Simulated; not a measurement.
**RbFeF4: density, localisation and related maps**

Input file:

```
crystal:
  lattice:
    - [3.894064785, 0.0, 0.0]
    - [0.0, 3.894064785, 0.0]
    - [0.0, 0.0, 6.37808434]
  atoms:
    - { symbol: Rb, position: [0.0, 0.0, 0.0] }
    - { symbol: Fe, position: [0.5, 0.5, 0.5], spin: 4.21 }
    - { symbol: F, position: [0.5, 0.5, 0.79594812], spin: 0.16 }
    - { symbol: F, position: [0.5, 0.5, 0.20405188], spin: 0.16 }
    - { symbol: F, position: [0.5, 0.0, 0.5], spin: 0.2 }
    - { symbol: F, position: [0.0, 0.5, 0.5], spin: 0.2 }
basis:
  ecutwfc: 420
kpoints:
  mp_grid: { grid: [10, 10, 6] }
hamiltonian:
  xc: pbesol
scf:
  occupations: { method: gaussian, width: 0.1 }
output:
  forces: true
  stress: true
  eigenvalues: true
  populations: true
  write_density: true
  write_potential: true
  elf: true
  volumetric_format: npy
magnetization:
  spin_polarized: true
relax:
  adjacent_minimum: "off"
  f_tol: 0.01
  max_steps: 80
  cell: { stress_tol: 0.05 }
```

Command:

```sh
dft run input.yaml --threads 1 --pin off --max-ram 2560MiB --backend cpu --events-out ev --progress --plain --runs-dir out
```

Below, planes, directions and counts refer to the conventional cell (a = 3.91 Å, b = 3.91 Å, c = 6.39 Å, α = 90.00°, β = 90.00°, γ = 90.00°).

The fields are those of the relaxed geometry.

Space group P4/mmm; a cell that goes back to a database of computed crystals (as listed there, or changed since), not necessarily the ambient phase; started from the database_123 prototype, which need not be the ambient phase; spin-polarised.

The calculation used an electronic-structure code, DFT PBEsol, scalar-relativistic, plane waves, PAW.

The density is the valence pseudo-density of a PAW calculation; it isn't the true density close to the nuclei.

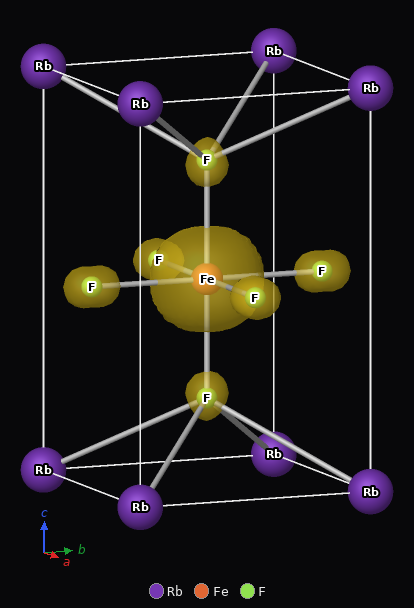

Figure 1. Isosurface of the spin density at +0.2 e/Å³ (yellow), seen slightly off an axis. Sticks mark near contacts.

> Describe the spin distribution.

The largest spin moments sit on Fe: +3.8 μB in one cell of 6 atoms, with smaller moments on F (up to +0.18 μB): parallel main moments, as the calculation's own cell holds one site of this kind. The cell of the calculation (6 atoms) carries 4.9 μB of net spin moment.

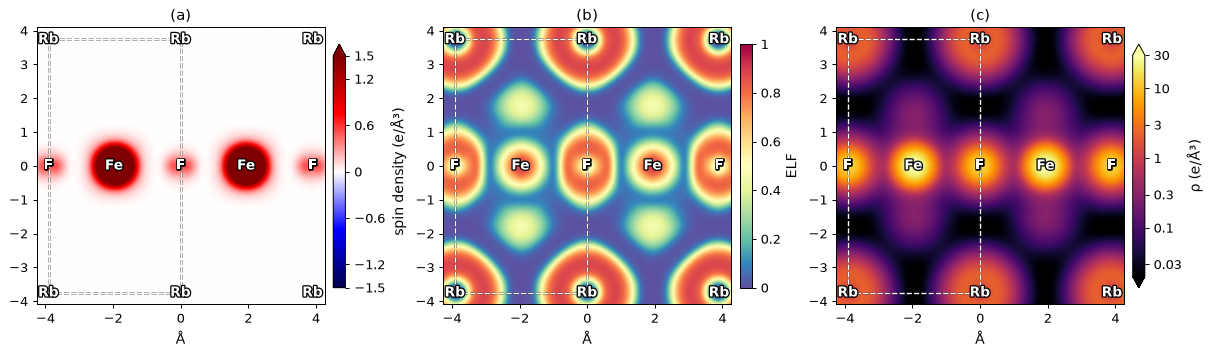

Figure 2. (a) spin density (up minus down); (b) ELF; (c) valence pseudo-density on the (011) plane of the conventional cell.

> Read the bonding off the picture.

- The plane passes through Rb, Fe and F nuclei.
- Fe–F (1.95 Å): the density is about 0.58 e/Å³ at the midpoint; the ELF peaks at about 0.80 in the valence shell of F, 0.6 Å from its nucleus, and is about 0.10 at the midpoint; no localised pair shows between them.
- Between the atoms the lowest density in this plane is 0.01 e/Å³.
- The features right at Rb and Fe lie inside the PAW spheres, where the map follows smoothed inner orbitals and isn't to be read closely.

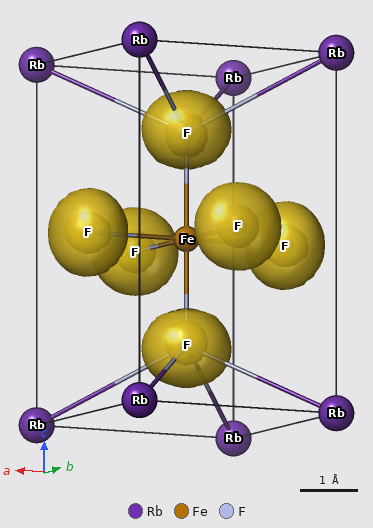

Figure 3. Isosurface of the ELF at 0.75 (yellow), seen at an oblique angle. Only the valence region is drawn (cores and ρ < 0.01 e/Å³ removed). Sticks mark near contacts.

> Identify the bonds, lone pairs and shells in this picture.

At this value the surface marks out four regions wrapped around F (the valence shell of each), counted in one cell of 6 atoms. Regions shared between cells count once. Along the contacts the grid gives the following. Fe–F (1.89 Å): the ELF peaks at about 0.80 in the valence shell of F, 0.5 Å from its nucleus, and is about 0.15 at the midpoint: no localised pair shows between them. Rb–F (3.06 Å): the ELF is about 0.05 at the midpoint (no shared electron pair shows on this line).

> Does the calculation make it a metal, or give it a gap?

It has no gap at the Fermi level in this calculation; for some compounds with open d or f shells that is a failure of the functional, or of the magnetic order tried, and not a property.

The PBEsol cell relaxation behind this (6 atoms in its input) took 5.9 min of wall time on one thread of Intel Xeon Platinum 8259CL (Skylake/Cascade Lake), with a peak memory of 0.74 GiB. The host was shared, so the time is rough. The program was a development build.
